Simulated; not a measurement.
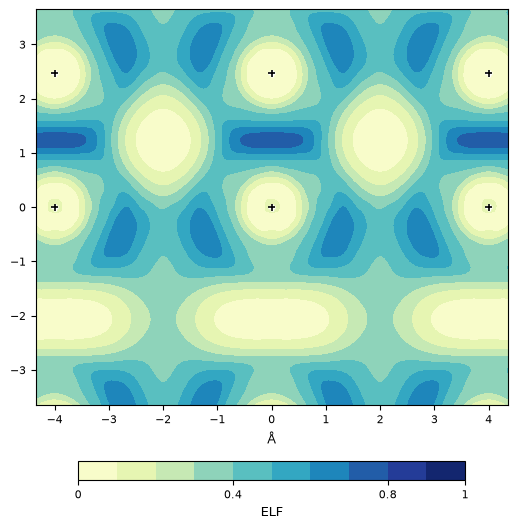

The ELF on a plane through atoms (crosses mark nuclei in the plane).

Computed with an electronic-structure code, DFT PBEsol, scalar-relativistic, plane waves, PAW.

Candidates:
A. InSe (slab), a = 4.01 Å, b = 4.01 Å, c = 37.34 Å, α = 90.00°, β = 90.00°, γ = 120.00°. 
B. Ge, a = 4.00 Å, b = 4.00 Å, c = 6.59 Å, α = 90.00°, β = 90.00°, γ = 120.00°. Space group P6₃/mmc; a cell that goes back to a database of computed crystals (as listed there, or changed since), not necessarily the ambient phase.

> Which candidate gave the map?

Candidate B: Ge on the (100) plane of the conventional cell, which holds Ge. Ge–Ge (2.47 Å): the ELF peaks at about 0.75 between the atoms.

Of two timed runs behind this, the shorter took 24 s of wall time and the longer 5.2 min, on 1 to 2 threads of AMD EPYC 7R43 (Zen 3) or Intel Xeon Platinum 8259CL (Skylake/Cascade Lake). Shared hosts; development build.
